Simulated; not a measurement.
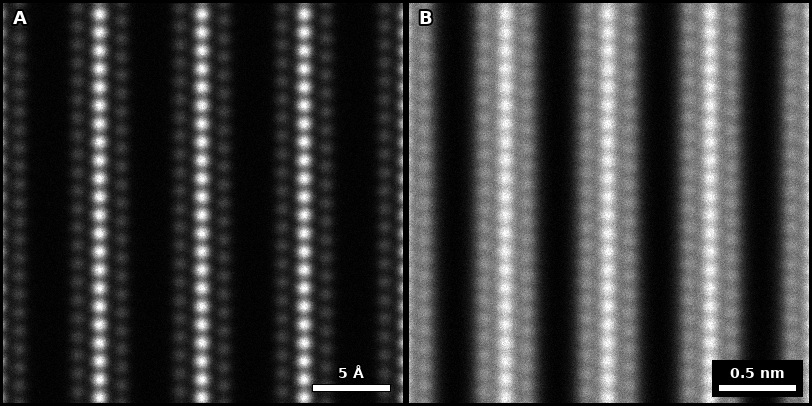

Two simulated images of the same area of ZrS2 (P-3m1, No. 164) along [310], with a probe of 0.80 Å. One is incoherent Z contrast (Z^1.7 per atom), the other the projected potential of neutral atoms blurred by the probe (iDPC-like, thin sample). Brightness is counted from the darkest point of the image. Shot noise was added. Structure used: the geometry given to an electronic-structure calculation, possibly off equilibrium.

Which panel is which, and how can one tell?

A is the Z-contrast image and B the potential image. The columns of 1 S per repeat reach about 22 % of the brightest peak (1 Zr) in A but about 56 % in B, mainly since the potential grows much more slowly with atomic number.

A run of the PBE single point behind this took 1.2 s of wall time on 4 threads of Intel Xeon Platinum 8259CL (Skylake/Cascade Lake). Shared host; development build.
